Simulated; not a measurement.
Run report: MoSe2, single-point calculation

The run: single-point calculation of MoSe2 (P-3m1, 6 atoms in the cell). Method and program: DFT PBE+D3(BJ), scalar-relativistic, plane waves, PAW, no spin polarisation.

The structure derives from an entry of the Crystallography Open Database. It belongs to a series of runs on one base structure; here: the crystal opened by +0.75 A across the cut. Figures and captions count atoms from 1; the log counts them from 0 in places.

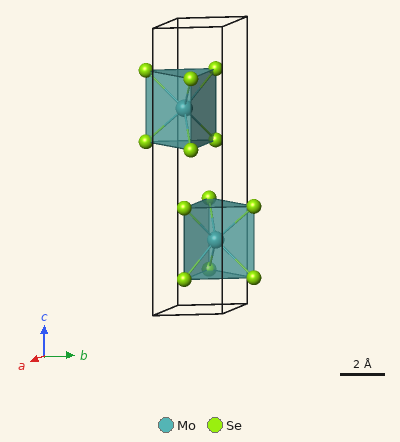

**Figure 1.** The input geometry (polyhedral view of the cell of the calculation, set on other vectors, seen slightly off an axis; polyhedra are completed across the faces of the cell).

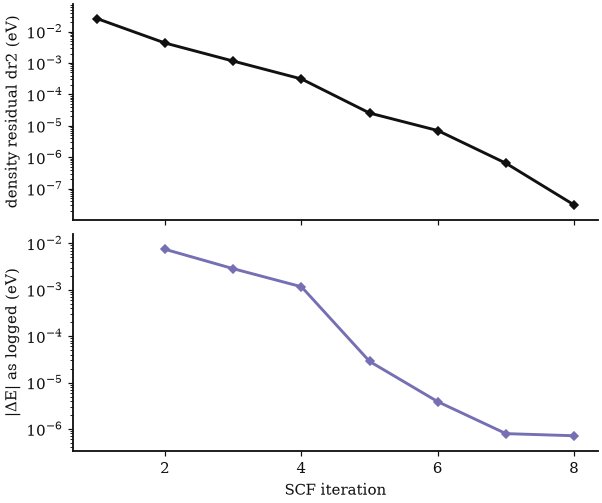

**Figure 2.** Convergence of the self-consistent field: density residual dr2 and size of the energy change against the SCF iteration. The residual falls at every step.

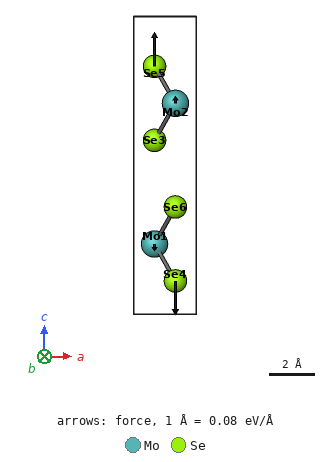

**Figure 3.** Forces on the atoms as black arrows (ball-and-stick view of the cell of the calculation, set on other vectors, along the b axis; atoms are numbered from 1 in the order of the input); the smallest are left out. The largest act on Se4, Se5 (0.13 eV/Å). The geometry is not a stationary point of this energy.

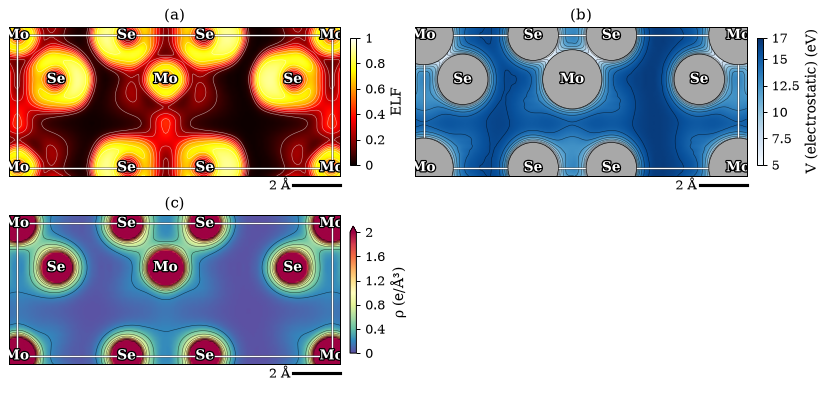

**Figure 4.** (a) ELF; (b) electrostatic potential energy of an electron; (c) valence pseudo-density on the (110) plane of the conventional cell. Grey discs, where drawn, cover atomic cores. The section cuts through Mo and Se sites. Mo–Se (2.53 Å): the density is about 0.53 e/Å³ at the midpoint; the ELF is about 0.50 at the midpoint. Away from the nuclei the density in this plane falls to 0.007 e/Å³ at its lowest. The strong features right at Mo lie inside the PAW spheres (semicore, d or f shells) and say nothing about bonding. Outside the cores the potential energy rises away from the atoms and is highest about 2.3 Å from the nearest atoms; outside the discs it spans about 11 eV, and its zero is arbitrary. Core electrons are frozen (PAW), so the fields are smoothed inside the atomic spheres.

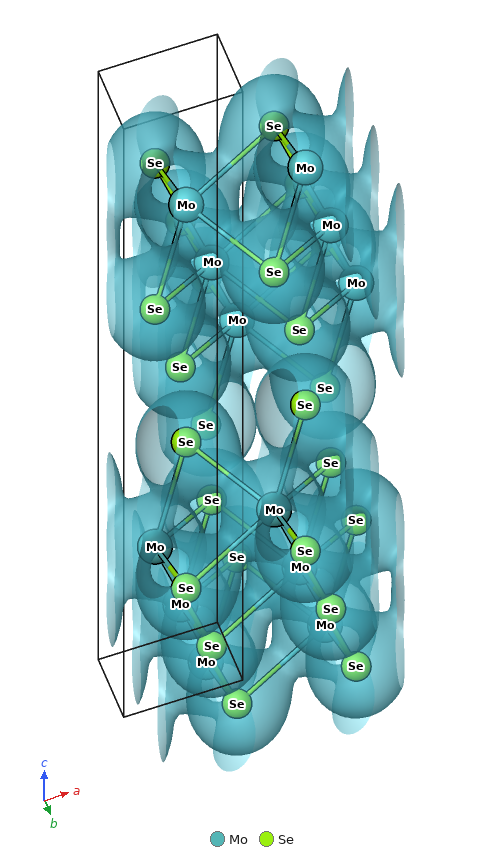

**Figure 5.** Isosurface of the valence pseudo-density at 0.4 e/Å³ (cyan), seen at an oblique angle. Sticks mark near contacts. The outline is the cell set on symmetry axes. At this value the density is joined into sheets; it holds about 85 % of the electrons treated as valence (semicore included). On the grid the lowest density along these lines, outside the cores, is 0.53 e/Å³ (Mo–Se, 2.53 Å).

The input and output of the run follow.

### The input
```yaml
crystal:
  lattice:
    - [-3.2761977589, 0.0, 0.0]
    - [-1.6380988795, -2.837270487, 0.0]
    - [0.0, 0.0, 13.4817695778]
  atoms:
    - { symbol: Mo, position: [0.3333333333, 0.3333333333, 0.2360923302] }
    - { symbol: Mo, position: [0.6666666667, 0.6666666667, 0.7082769905] }
    - { symbol: Se, position: [0.3333333333, 0.3333333333, 0.5840698543] }
    - { symbol: Se, position: [0.6666666667, 0.6666666667, 0.111885194] }
    - { symbol: Se, position: [0.3333333333, 0.3333333333, 0.8324841267] }
    - { symbol: Se, position: [0.6666666667, 0.6666666667, 0.3602994664] }
basis:
  ecutwfc: 420
kpoints:
  mp_grid: { grid: [9, 9, 2] }
hamiltonian:
  xc: pbe
  dispersion: d3bj
scf:
  occupations: { method: gaussian, width: 0.05 }
output:
  forces: true
  stress: true
  eigenvalues: true
  write_density: true
  write_potential: true
  elf: true
  volumetric_format: npy
```

Command:
```bash
dft run input.yaml --threads 2 --pin off --max-ram 5120MiB --backend cpu --events-out ev --progress --plain --runs-dir out
```

### Output
```
Engine: dft, x86_64-unknown-linux-gnu
Pseudopotentials: kind: paw
Pseudopotential: Mo, paw, valence charge 14, recommended cutoff 420 eV (normal), Mo.paw
Pseudopotential: Se, paw, valence charge 16, recommended cutoff 420 eV (normal), Se.paw
Functional definition: PBE
  parameter kappa = 0.804
  parameter beta = 0.06672455060314922
  exchange = pbe_x(kappa = kappa, mu = beta*pi^2/3)
  correlation = pbe_c(beta = beta)
Crystal: 6 atoms, lattice volume = 125.319 Å³
Basis set: ecut = 420 eV, 2481 PW (Γ), exchange–correlation on 48×48×192 points (8 copies of the dense FFT grid, shifted against one another)
Bands: 56, of which v1, the nominal top of the filled ones, is band 46 counted from 1 (45 counted from 0)
Symmetry: 12 space group operations
Space group: P-3m1 (ITA 164), of the structure as read, at distance tolerance 5.0e-5 Å
k-points: 24 of 162
Non-local potential: Mo, projectors of the file, l = 0: 3, l = 1: 2, l = 2: 2, l = 3: 1
Non-local potential: Se, projectors of the file, l = 0: 2, l = 1: 2, l = 2: 3, l = 3: 1
PAW form: soft (Blöchl's): semilocal exchange-correlation on the pseudo side does not see the compensation charge
PAW one-centre angular grid: Mo, 590 points (default); XC on 64 Gauss nodes
PAW one-centre angular grid: Se, 590 points (default); XC on 64 Gauss nodes
Initial density: superposition of atomic densities (neutral atoms: chi_scale 0, normalization atom), corrected by the library's trained network
Initial wavefunctions: pseudopotential atomic-orbital guess
Functional: x = pbe(κ = 0.804, μ = 0.2195149727645171), c = pbe(β = 0.06672455060314922)
SCF iter   1: F=—  HF=-31795.079376 eV  |F-HF|=—  |Δ(HF+E_count)|=         —  Δρ=4.95e-3  dr2=2.59e-2  ethr=1.77e-3  ⟨swp⟩=6.5  Hψ=4804  notcnv=0  defer=1
preconditioner: auto → Resta (q_TF=auto, 2.591 Å⁻¹)  ε∞=6.4  [insulator: Δε(μ)=1.016 eV  Ē_g=8.602 eV  σ=0.050 eV  W_gap=1.00  n_scr=40 (ndim 8)  ℏωp=19.9 eV  f_vac=0.098  D(μ)=0.00/eV (n_scr^D=0)  ε∞_Penn≈6.4]
SCF iter   2: F=—  HF=-31795.086807 eV  |F-HF|=—  |Δ(HF+E_count)|=   7.43e-3  Δρ=2.80e-3  dr2=4.31e-3  ethr=2.81e-5  ⟨swp⟩=2.0  Hψ=1956  notcnv=0  defer=15
SCF iter   3: F=—  HF=-31795.089645 eV  |F-HF|=—  |Δ(HF+E_count)|=   2.84e-3  Δρ=1.47e-3  dr2=1.15e-3  ethr=4.69e-6  ⟨swp⟩=2.1  Hψ=1595  notcnv=0  defer=15
SCF iter   4: F=—  HF=-31795.090805 eV  |F-HF|=—  |Δ(HF+E_count)|=   1.16e-3  Δρ=2.99e-4  dr2=3.11e-4  ethr=1.25e-6  ⟨swp⟩=2.0  Hψ=1790  notcnv=0  defer=15
SCF iter   5: F=—  HF=-31795.090777 eV  |F-HF|=—  |Δ(HF+E_count)|=   2.85e-5  Δρ=1.16e-4  dr2=2.56e-5  ethr=3.38e-7  ⟨swp⟩=2.3  Hψ=1850  notcnv=0  defer=15
SCF iter   6: F=—  HF=-31795.090781 eV  |F-HF|=—  |Δ(HF+E_count)|=   3.87e-6  Δρ=4.29e-5  dr2=7.12e-6  ethr=2.79e-8  ⟨swp⟩=2.5  Hψ=2236  notcnv=0  defer=15
SCF iter   7: F=—  HF=-31795.090781 eV  |F-HF|=—  |Δ(HF+E_count)|=   7.94e-7  Δρ=1.71e-5  dr2=6.50e-7  ethr=7.74e-9  ⟨swp⟩=2.0  Hψ=2351  notcnv=0  defer=15
SCF iter   8: F=-31795.090782 eV  HF=-31795.090782 eV  |F-HF|=5.97e-8  |Δ(HF+E_count)|=   7.15e-7  Δρ=4.59e-6  dr2=3.07e-8  ethr=1.09e-10  ⟨swp⟩=11.8  Hψ=9375  notcnv=0
SCF 1 converged in 8 iterations: F = -31795.090782 eV  dr2 = 3.07e-8
  greatest PAW one-centre occupation: 1.000 electrons in one spin orbital (limit 2), on the Se atom at site 5 (counted from 0), in its partial waves of l = 2
SCF converged after 8 iterations
Free energy (F): -31795.090782 eV
Harris-Foulkes:  -31795.090782 eV  (|F-HF|=5.97e-8)
Internal energy: -31795.090782 eV  (E = F + TS)
E sigma→0 (E₀):  -31795.090782 eV
Fermi energy:    12.270126 eV
--- Per-component energies (eV) ---
  E_band       = -1682.031507
  E_kinetic    = 1360.261795
  E_local      = -12966.217947  (includes V_loc(G=0)·N_el)
  E_nonlocal   = -2095.814736
  E_hartree    = 6143.432193
  E_xc         = -786.292731
  E_vxc        = -854.150069  (∫ρ·V_xc dr)
  E_paw        = -14048.302927  (= ΣΔE_a)
  E_vpaw       = 587.031805  (= ΣTr[D̂ρ^β])
  E_aug_tail   = -0.002295  (compensation charges beyond the density's cutoff)
  E_ewald      = -9399.425294
  E_disp       = -2.728840  (pairwise vdW)
  E_smearing   = -0.000000  (= −TS)
  E_closure    = -0.000000  (closes the sum)
  Σ components = -31795.090782   (vs F -31795.090782, Δ=0.00e0)
--- Forces (eV/Å), atoms counted from 1 ---
  atom   1  Mo    -0.00000000     0.00000000    -0.02792709
  atom   2  Mo     0.00000000    -0.00000000     0.02792709
  atom   3  Se    -0.00000000     0.00000000    -0.00704680
  atom   4  Se    -0.00000000    -0.00000000    -0.12562021
  atom   5  Se     0.00000000     0.00000000     0.12562021
  atom   6  Se     0.00000000    -0.00000000     0.00704680
  max |Σ_I F_I| component: 7.81e-18 eV/Å
--- Stress (GPa, compression-positive) ---
        0.028990      -0.000000      -0.000000
       -0.000000       0.028990       0.000000
       -0.000000       0.000000      -0.762318
  P = ⅓ Tr σ = -0.2348 GPa (-2.348 kbar)
--- Band table (eV; the first three rows and the last of 24) ---
  k-point 0: bands = ["-49.3320", "-49.3320", "-35.9429", "-35.9429", "-35.9428", "-35.9428", "-35.9263", "-35.9263", "-35.9263", "-35.9263", "-35.9076", "-35.9076", "-35.9072", "-35.9072", "-35.8935", "-35.8931", "-35.8854", "-35.8854", "-35.8854", "-35.8854", "-35.8693", "-35.8692", "-23.5007", "-23.5007", "-23.2960", "-23.2960", "-23.2959", "-23.2959", "-2.9935", "-2.7575", "-2.0268", "-1.6968", "5.4712", "6.3808", "8.5974", "9.3587", "9.3587", "9.3710", "9.3710", "10.3480", "10.3480", "10.3840", "10.3840", "10.6382", "10.7366", "11.7595", "14.3548", "14.3548", "14.4199", "14.4199", "14.5553", "14.5553", "14.6978", "14.6978", "17.0585", "17.6974"]
  k-point 1: bands = ["-49.3320", "-49.3320", "-35.9429", "-35.9429", "-35.9428", "-35.9428", "-35.9263", "-35.9263", "-35.9263", "-35.9263", "-35.9076", "-35.9076", "-35.9072", "-35.9072", "-35.8935", "-35.8931", "-35.8854", "-35.8854", "-35.8854", "-35.8854", "-35.8693", "-35.8692", "-23.5007", "-23.5007", "-23.2960", "-23.2960", "-23.2960", "-23.2960", "-2.9649", "-2.8070", "-1.9506", "-1.7535", "5.6544", "6.0751", "9.1650", "9.3603", "9.3603", "9.3692", "9.3692", "9.7118", "10.3532", "10.3532", "10.3787", "10.3787", "11.2669", "11.6998", "14.3565", "14.3565", "14.4069", "14.4069", "14.5895", "14.5895", "14.6746", "14.6746", "17.3582", "17.4593"]
  k-point 2: bands = ["-49.3291", "-49.3291", "-35.9429", "-35.9428", "-35.9424", "-35.9423", "-35.9262", "-35.9262", "-35.9257", "-35.9257", "-35.9078", "-35.9077", "-35.9074", "-35.9072", "-35.8932", "-35.8929", "-35.8855", "-35.8855", "-35.8854", "-35.8854", "-35.8690", "-35.8689", "-23.4935", "-23.4935", "-23.3289", "-23.3289", "-23.3034", "-23.3034", "-2.8201", "-2.5867", "-1.9226", "-1.6077", "5.6802", "6.5868", "8.3915", "8.9174", "8.9472", "9.5263", "9.5477", "9.5923", "10.0711", "10.1151", "10.3506", "10.7660", "10.9678", "11.5084", "13.9077", "13.9895", "14.0674", "14.1602", "14.2622", "14.4577", "14.5936", "14.6960", "17.8565", "18.5226"]
  k-point 23: bands = ["-49.3037", "-49.3037", "-35.9403", "-35.9403", "-35.9400", "-35.9400", "-35.9237", "-35.9237", "-35.9234", "-35.9234", "-35.9092", "-35.9085", "-35.9082", "-35.9082", "-35.8908", "-35.8908", "-35.8868", "-35.8868", "-35.8861", "-35.8861", "-35.8667", "-35.8667", "-23.5047", "-23.5047", "-23.4704", "-23.4704", "-23.4313", "-23.4313", "-0.7474", "-0.7474", "-0.6767", "-0.6767", "6.2718", "6.3755", "6.8032", "6.8032", "7.3454", "7.4808", "7.8557", "7.8557", "8.5586", "8.5586", "9.2843", "9.2843", "11.4092", "11.4947", "13.0428", "13.0428", "13.7761", "14.1325", "14.5811", "14.5811", "15.8519", "15.8519", "17.9513", "18.3047"]
```

### Summary

- outcome: converged
- space group (tolerance 0.01 Å): P-3m1 (164)
- electrons treated: 92
- free energy: −31795.0908 eV
- Fermi energy: 12.270 eV
- gap on the k-point mesh: 1.03 eV
- pressure: −0.23 GPa
- largest force (length of the vector): 0.126 eV/Å
- hardware: 2 threads of Intel Xeon (Granite Rapids), 128 GiB of memory available, shared host
- wall time: 3.1 s (CPU time 5.9 s)
- peak memory: 0.53 GiB
